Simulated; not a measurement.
Start from this file.

```
Ga Sb
1.0
     3.64789   -3.64789    0.00000
     3.64789    0.00000   -3.64789
    10.75988   10.75988   10.75988
Ga Sb
3 9
Direct
  0.00000 0.00000 0.64126
  0.33333 0.33333 0.41524
  0.66667 0.66667 0.18923
  0.66667 0.66667 0.35874
  0.00000 0.00000 0.81077
  0.33333 0.33333 0.58476
  0.66667 0.66667 0.69777
  0.00000 0.00000 0.47175
  0.33333 0.33333 0.24573
  0.66667 0.66667 0.52825
  0.00000 0.00000 0.30223
  0.33333 0.33333 0.75427
```

### Characterise the structure given above.

The solid is GaSb₃. The cell comprises 3 formula units: 3 Ga, 9 Sb. Ga takes three kinds of site: one a cell with eight Sb in a cubic arrangement at 3.16 Å; one a cell with eight Sb in a cubic arrangement at 3.16 Å; one a cell with four Sb at 3.16 Å. By contacts within bonding range, the coordination numbers are Sb 4 to 8 (mean 7.1). The contacts within bonding distance build GaSb3 layers parallel to (001).

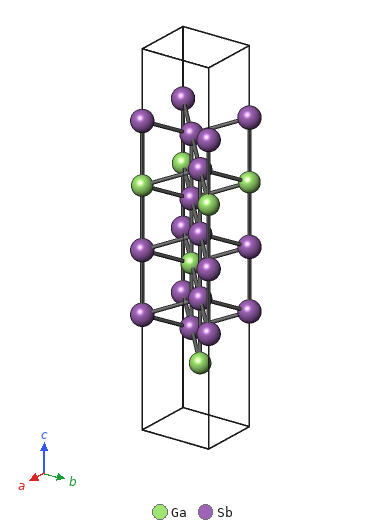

Crystal structure, ball-and-stick style, seen slightly off an axis. The simulation cell is outlined; an atom on or near a face, edge or corner is repeated at each equivalent position. Colours: gallium green, antimony purple.

It goes back to a structure listed in the Materials Project. The crystal was then opened or pressed together across a cut. It went into a calculation with the program.

A run of the PBE+D3(BJ) single point behind this (12 atoms in its input) needed 2.8 min on 2 threads of Arm Neoverse V1, with a peak memory of 1.9 GiB. The command was `dft run input.yaml --threads 2 --pin off --max-ram 5120MiB --backend cpu --events-out ev --progress --plain --runs-dir out`. The host was shared, so the time is rough. The program was a development build.
